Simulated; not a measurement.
**NbC (Fm-3m): bands and what follows from them**

What do the bands of NbC (Fm-3m) imply? The runs give the Fermi surface and transport coefficients.

Computed with an electronic-structure code (DFT r²SCAN, scalar-relativistic, plane waves, PAW, unless a step's input says otherwise).

2 further runs of the same task are left out: 2 set aside as unsound or not needed.

## 1. The structure to begin with

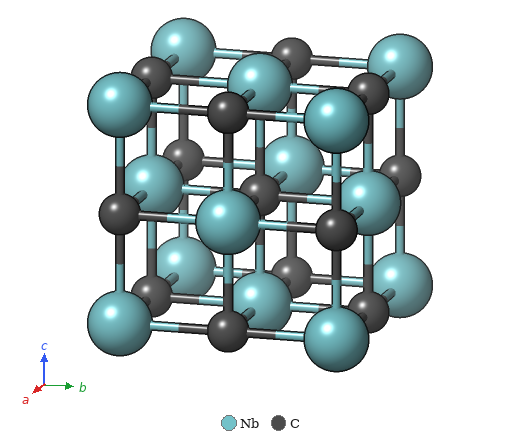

Start, viewed slightly off an axis; niobium teal, carbon dark grey. Atoms on the faces are drawn again on the opposite ones. The cell drawn here is the conventional one.

Structure file:

```cif
data_structure
_symmetry_space_group_name_H-M 'P 1'
_symmetry_Int_Tables_number 1
_cell_length_a 3.1113
_cell_length_b 3.1113
_cell_length_c 3.1113
_cell_angle_alpha 60.000
_cell_angle_beta 60.000
_cell_angle_gamma 60.000
_cell_volume 21.30
loop_
_atom_site_label
_atom_site_type_symbol
_atom_site_fract_x
_atom_site_fract_y
_atom_site_fract_z
_atom_site_occupancy
Nb1 Nb 0.00000 0.00000 0.00000 1
C1 C 0.50000 0.50000 0.50000 1
```

The cell is the deposited one, not relaxed. At r²SCAN, an earlier run found 19.27 GPa for this cell of 10.648 Å³/atom (14×14×14 mesh), metallic. The cell is compressed at this level.

## 2. Bands on a fine mesh, Fermi surface

The input, input.yaml:

```yaml
crystal:
  lattice:
    - [0.0, 2.2, 2.2]
    - [2.2, 0.0, 2.2]
    - [2.2, 2.2, 0.0]
  atoms:
    - { symbol: Nb, position: [0.0, 0.0, 0.0] }
    - { symbol: C, position: [0.5, 0.5, 0.5] }
basis:
  ecutwfc: 500
  ecutrho_ratio: 4
kpoints:
  mp_grid: { grid: [14, 14, 14] }
hamiltonian:
  xc: r2scan
scf:
  occupations: { method: gaussian, width: 0.05 }
output:
  forces: true
  stress: true
  eigenvalues: true
  eigenstates:
    nscf_kmesh: { grid: [24, 24, 24] }
    de_dk: true
    e_range: [-2.5, 2.5]
  write_density: true
  write_potential: true
  elf: true
  volumetric_format: npy
```

Launch:

```sh
$ dft run input.yaml --threads 4 --pin off --max-ram 9216MiB --backend cpu --events-out ev --progress --plain --runs-dir out
```

The program printed, shortened:

```text
Warning: RAYON_NUM_THREADS=4 ignored (pool sized by the plan → 4); use --threads N
[...]
Pseudopotentials: kind: paw
Pseudopotential: Nb, paw, valence charge 13, recommended cutoff 500 eV (meta_gga), Nb.paw
Pseudopotential: C, paw, valence charge 4, recommended cutoff 500 eV (meta_gga), C.paw
Functional definition: r2SCAN
[...]
Crystal: 2 atoms, lattice volume = 21.296 Å³
Basis set: ecut = 500 eV, 537 PW (Γ), exchange–correlation on 96×96×96 points (64 copies of the dense FFT grid, shifted against one another)
Bands: 13, of which v1, the nominal top of the filled ones, is band 9 counted from 1 (8 counted from 0)
Symmetry: 48 space group operations
Space group: Fm-3m (ITA 225), of the structure as read, at distance tolerance 2.8e-5 Å
k-points: 104 of 2744
[...]
SCF iter   1: F=—  HF=-4816.488110 eV  |F-HF|=—  |Δ(HF+E_count)|=         —  Δρ=1.31e-2  dr2=4.17e-2  dr2_τ=1.73e-1  ethr=1.77e-3  ⟨swp⟩=5.4  Hψ=7692  notcnv=0
[...]
SCF iter   9: F=-4816.503205 eV  HF=-4816.503205 eV  |F-HF|=2.73e-12  |Δ(HF+E_count)|=  6.37e-12  Δρ=3.57e-8  dr2=2.04e-13  dr2_τ=1.22e-13  ethr=1.00e-12  ⟨swp⟩=6.8  Hψ=5616  notcnv=0
[...]
NSCF: frozen V_eff on 413 k-points
SCF converged after 9 iterations
Free energy (F): -4816.503205 eV
[...]
E sigma→0 (E₀):  -4816.502439 eV
Entropy (-TS):   -0.001532 eV (-0.766 meV/atom)
Fermi energy:    20.030179 eV
[...]
--- Forces (eV/Å), atoms counted from 1 ---
  atom   1  Nb    -0.00000000     0.00000000    -0.00000000
  atom   2  C      0.00000000    -0.00000000    -0.00000000
[...]
--- Stress (GPa, compression-positive) ---
       19.268930       0.000000       0.000000
        0.000000      19.268930       0.000000
        0.000000      -0.000000      19.268930
  P = ⅓ Tr σ = 19.2689 GPa (192.689 kbar)
--- Band table (eV; the first three rows and the last of 104) ---
  k-point 0: bands = ["-37.6831", "-12.6175", "-12.6175", "-12.6175", "5.3485", "18.5121", "18.5121", "18.5121", "19.5232", "19.5232", "19.5232", "20.3011", "20.3011"]
[...]
--- Fermi surface from the table of eigenstates, both spin states counted (twice the sheets' area in a run without spin) ---
  How far the three rows differ hints at the mesh's error and does not bound it.
  reading                E - E_F (eV)   area (Å⁻²)  resistivity times mean free path along x, y, z (Ω·m²), under one mean free path over the surface
  by tetrahedra               -0.0744       44.277  6.9046e-16  6.9046e-16  6.9046e-16
  by the states' slopes  not read: the table lacks a row of a band that the level cuts (widen output.eigenstates.e_range, raise output.eigenstates.top_band)
  on every second point       -0.0532       43.444  7.0370e-16  7.0370e-16  7.0370e-16
```

Wall time 3 s (4 threads of Intel Xeon Platinum 8559C (Emerald Rapids), shared host); peak memory 0.51 GiB.

In short: volume 10.648 Å³/atom, pressure 19.27 GPa, metallic.

Bands that cross the Fermi level on the 24×24×24 mesh (edges cut at 2.5 eV from it):

```
spin  band  lowest (eV)  highest (eV)
both     9        -2.50          2.31
both    10        -1.05          2.49
both    11        -0.51          2.49
```

The maps below are laid out on this run's own conventional cell (a, b, c = 4.400, 4.400, 4.400 Å).

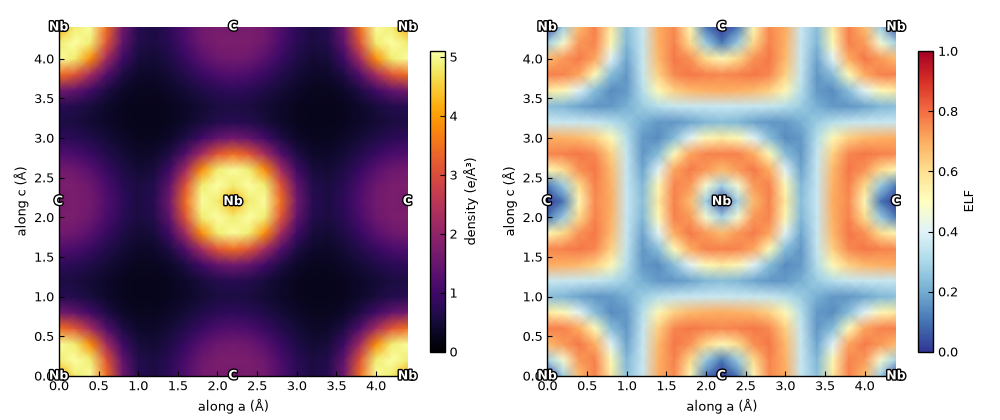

Density (left) and ELF (right) in a lattice plane of the grid's cell (edges 4.40 and 4.40 Å, at 0.000 of the third edge), which holds Nb and C. Only atoms in the plane are labelled. Both are smooth fields of the valence electrons: close to the nuclei they are not physical.

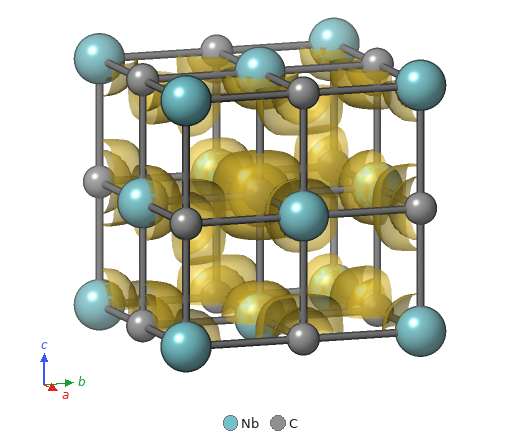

Surface of ELF = 0.73, drawn in one cell.

Outside the cores ELF peaks at 0.79 in the shell around C, 0.7 Å from C.

## 3. States of the whole zone by energy, transport at constant relaxation time

input.yaml: that of step 2 with these lines changed.

```diff
@@ -21,9 +21,2 @@
   eigenvalues: true
-  eigenstates:
-    nscf_kmesh: { grid: [24, 24, 24] }
-    de_dk: true
-    e_range: [-2.5, 2.5]
-  write_density: true
-  write_potential: true
-  elf: true
-  volumetric_format: npy
+  states_by_energy: { minimum_broadening: 0.025 }
```

Launch:

```sh
$ dft run input.yaml --threads 4 --pin off --max-ram 9216MiB --backend cpu --events-out ev --progress --plain --runs-dir out
```

The program printed:

```text
Warning: RAYON_NUM_THREADS=4 ignored (pool sized by the plan → 4); use --threads N
Engine: dft, x86_64-unknown-linux-gnu
[... 4 set-up lines as earlier in the session ...]
  parameter k0 = 0.174
  parameter k1 = 0.065
  parameter a1 = 4.9479
  exchange = r2scan_x(k0 = k0, k1 = k1, a1 = a1)
  correlation = r2scan_c
Crystal: 2 atoms, lattice volume = 21.296 Å³
Basis set: ecut = 500 eV, 537 PW (Γ), exchange–correlation on 96×96×96 points (64 copies of the dense FFT grid, shifted against one another)
Bands: 13, of which v1, the nominal top of the filled ones, is band 9 counted from 1 (8 counted from 0)
[... 2 set-up lines as earlier in the session ...]
k-points: 104 of 2744
Non-local potential: Nb, projectors of the file, l = 0: 3, l = 1: 2, l = 2: 2, l = 3: 1
Non-local potential: C, projectors of the file, l = 0: 2, l = 1: 2, l = 2: 1
PAW form: soft (Blöchl's): semilocal exchange-correlation on the pseudo side does not see the compensation charge
PAW frozen core: Nb, regenerated for the run's functional (the file was generated under x = pbe(κ = 0.804, μ = 0.2195149727645171), c = pbe(β = 0.06672455060314922))
PAW frozen core: C, regenerated for the run's functional (the file was generated under x = pbe(κ = 0.804, μ = 0.2195149727645171), c = pbe(β = 0.06672455060314922))
PAW one-centre angular grid: Nb, 590 points (default); XC on 160 Gauss nodes
PAW one-centre angular grid: C, 302 points (default); XC on 239 of its mesh's 2573 points in the sphere
Initial density: superposition of atomic densities (neutral atoms: chi_scale 0, normalization atom), corrected by the library's trained network
Initial wavefunctions: pseudopotential atomic-orbital guess
Functional: x = r2scan, c = r2scan; τ floored in thin density (d = 2e-4 eV/Å³)
SCF iter   1: F=—  HF=-4816.488110 eV  |F-HF|=—  |Δ(HF+E_count)|=         —  Δρ=1.31e-2  dr2=4.17e-2  dr2_τ=1.73e-1  ethr=1.77e-3  ⟨swp⟩=5.4  Hψ=7692  notcnv=0
preconditioner: auto → none  [metal: Δε(μ)=0.009 eV  Ē_g=10.423 eV  σ=0.050 eV  W_gap=0.11  n_scr=8 (ndim 8)  ℏωp=24.1 eV  f_vac=0.000  D(μ)=1.03/eV (n_scr^D=14)  sad-step TF]
SCF iter   2: F=—  HF=-4816.502327 eV  |F-HF|=—  |Δ(HF+E_count)|=   1.42e-2  Δρ=6.36e-3  dr2=5.98e-3  dr2_τ=9.04e-4  ethr=2.45e-4  ⟨swp⟩=2.0  Hψ=3081  notcnv=0  defer=39
SCF iter   3: F=—  HF=-4816.503003 eV  |F-HF|=—  |Δ(HF+E_count)|=   6.77e-4  Δρ=1.44e-3  dr2=1.83e-4  dr2_τ=1.85e-5  ethr=3.52e-5  ⟨swp⟩=2.1  Hψ=2079  notcnv=0  defer=39
SCF iter   4: F=—  HF=-4816.503197 eV  |F-HF|=—  |Δ(HF+E_count)|=   1.93e-4  Δρ=1.79e-4  dr2=3.17e-6  dr2_τ=4.82e-7  ethr=1.08e-6  ⟨swp⟩=2.0  Hψ=1733  notcnv=0  defer=39
SCF iter   5: F=—  HF=-4816.503205 eV  |F-HF|=—  |Δ(HF+E_count)|=   8.05e-6  Δρ=3.62e-5  dr2=1.48e-7  dr2_τ=5.85e-9  ethr=1.86e-8  ⟨swp⟩=2.3  Hψ=2159  notcnv=0  defer=39
SCF iter   6: F=-4816.503205 eV  HF=-4816.503205 eV  |F-HF|=7.37e-9  |Δ(HF+E_count)|=   5.74e-7  Δρ=1.31e-5  dr2=2.57e-8  dr2_τ=1.14e-9  ethr=5.88e-10  ⟨swp⟩=7.1  Hψ=6774  notcnv=0
SCF 1 converged in 6 iterations: F = -4816.503205 eV  dr2 = 2.57e-8
NSCF: frozen V_eff on 8 k-points
SCF converged after 6 iterations
Free energy (F): -4816.503205 eV
Harris-Foulkes:  -4816.503205 eV  (|F-HF|=7.37e-9)
Internal energy: -4816.501673 eV  (E = F + TS)
E sigma→0 (E₀):  -4816.502439 eV
Entropy (-TS):   -0.001532 eV (-0.766 meV/atom)
Fermi energy:    20.030244 eV
--- Per-component energies (eV) ---
  E_band       = -29.244210
  E_kinetic    = 488.225621
  E_local      = -669.191788  (includes V_loc(G=0)·N_el)
  E_nonlocal   = 143.450324
  E_hartree    = 204.617261
  E_xc         = -219.999829
  E_vxc        = -305.758841  (∫ρ·V_xc dr)
  E_paw        = -3190.009286  (= ΣΔE_a)
  E_vpaw       = -113.330967  (= ΣTr[D̂ρ^β])
  E_aug_tail   = 0.000006  (compensation charges beyond the density's cutoff)
  E_vtau       = 18.124901  (kinetic-family band-sum trace: ∫τ·v_τ [+ j·A + Jᵃ·Aᵃ] dr)
  E_ewald      = -1573.376778
  E_core_change = -0.217204  (= ΣΔE_core)
  E_smearing   = -0.001532  (= −TS)
  E_closure    = 0.000000  (closes the sum)
  Σ components = -4816.503205   (vs F -4816.503205, Δ=0.00e0)
--- Forces (eV/Å), atoms counted from 1 ---
  atom   1  Nb    -0.00000000     0.00000000     0.00000000
  atom   2  C      0.00000000    -0.00000000     0.00000000
  max |Σ_I F_I| component: 9.60e-30 eV/Å
--- Stress (GPa, compression-positive) ---
       19.268420      -0.000000       0.000000
       -0.000000      19.268420       0.000000
       -0.000000       0.000000      19.268420
  P = ⅓ Tr σ = 19.2684 GPa (192.684 kbar)
--- Band table (eV; the first three rows and the last of 104) ---
  k-point 0: bands = ["-37.6830", "-12.6174", "-12.6174", "-12.6174", "5.3486", "18.5121", "18.5121", "18.5121", "19.5233", "19.5233", "19.5233", "20.3012", "20.3012"]
  k-point 1: bands = ["-37.6760", "-12.6736", "-12.6222", "-12.6222", "5.4924", "17.8337", "18.1577", "18.1577", "18.9762", "18.9762", "19.9438", "21.4879", "21.4879"]
  k-point 2: bands = ["-37.6563", "-12.8284", "-12.6357", "-12.6357", "5.9053", "16.6710", "17.0699", "17.0699", "19.2493", "19.2493", "20.4575", "23.1378", "23.1378"]
  k-point 103: bands = ["-37.4922", "-13.3135", "-13.1905", "-12.9945", "7.4617", "14.9059", "15.1439", "15.2784", "20.9989", "22.1947", "23.5633", "25.4045", "26.2128"]
```

It took 68 s on 4 threads of Intel Xeon Platinum 8559C (Emerald Rapids), shared host; peak memory 1 GiB.

This gives: volume 10.648 Å³/atom, pressure 19.27 GPa, no gap.

A script then sums the file of states by energy over Fermi windows, for rigid-band transport at a constant relaxation time τ. Negative carriers are holes, and the chemical potential counts from the run's Fermi level:

| T (K) | electrons added (10¹⁹ cm⁻³) | chemical potential (eV) | σ/τ xx (10²⁰/Ω m s) | Seebeck xx (μV/K) | Lorenz xx (10⁻⁸ V²/K²) |
| --- | --- | --- | --- | --- | --- |
| 300 | 0 | -0.083 | 13.1 | -3 | 2.44 |
| 300 | 1 | -0.082 | 13.1 | -3 | 2.44 |
| 300 | -1 | -0.083 | 13.1 | -3 | 2.44 |
| 300 | 10 | -0.080 | 13.1 | -3 | 2.44 |
| 300 | -10 | -0.086 | 13 | -3 | 2.44 |
| 300 | 100 | -0.050 | 13.2 | -3 | 2.44 |
| 300 | -100 | -0.115 | 12.9 | -3 | 2.44 |
| 600 | 0 | -0.084 | 13 | -5 | 2.44 |
| 600 | 1 | -0.083 | 13 | -5 | 2.44 |
| 600 | -1 | -0.084 | 13 | -5 | 2.44 |
| 600 | 10 | -0.080 | 13.1 | -5 | 2.44 |
| 600 | -10 | -0.087 | 13 | -5 | 2.44 |
| 600 | 100 | -0.051 | 13.2 | -5 | 2.44 |
| 600 | -100 | -0.116 | 12.9 | -5 | 2.44 |
| 900 | 0 | -0.085 | 13 | -8 | 2.43 |
| 900 | 1 | -0.084 | 13 | -8 | 2.43 |
| 900 | -1 | -0.085 | 13 | -8 | 2.43 |
| 900 | 10 | -0.082 | 13 | -8 | 2.43 |
| 900 | -10 | -0.088 | 13 | -8 | 2.43 |
| 900 | 100 | -0.052 | 13.2 | -8 | 2.43 |
| 900 | -100 | -0.117 | 12.9 | -8 | 2.43 |

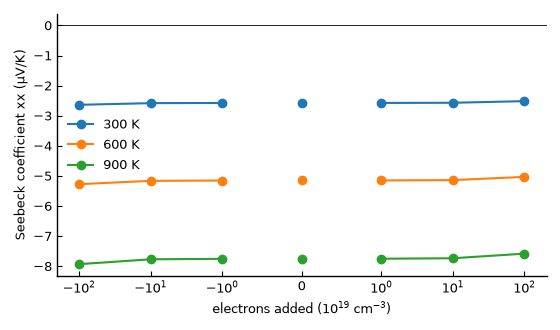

Seebeck coefficient against doping.

## 4. Results

```
                               quantity                                             value
       Fermi-surface area, spins summed                                         44.28 Å⁻²
resistivity × mean free path, xx and zz                           0.69, 0.69 × 10⁻¹⁵ Ω m²
                  largest S²σ/τ along x  at 900 K with 100 × 10¹⁹ cm⁻³ holes, S = -8 μV/K
```

In words: On the fine mesh the Fermi surface has sheets from 3 bands. Among the cases computed, S²σ/τ along x is largest at 900 K for hole doping of 100 × 10¹⁹ cm⁻³. That is the edge of the range tried, not a located peak.
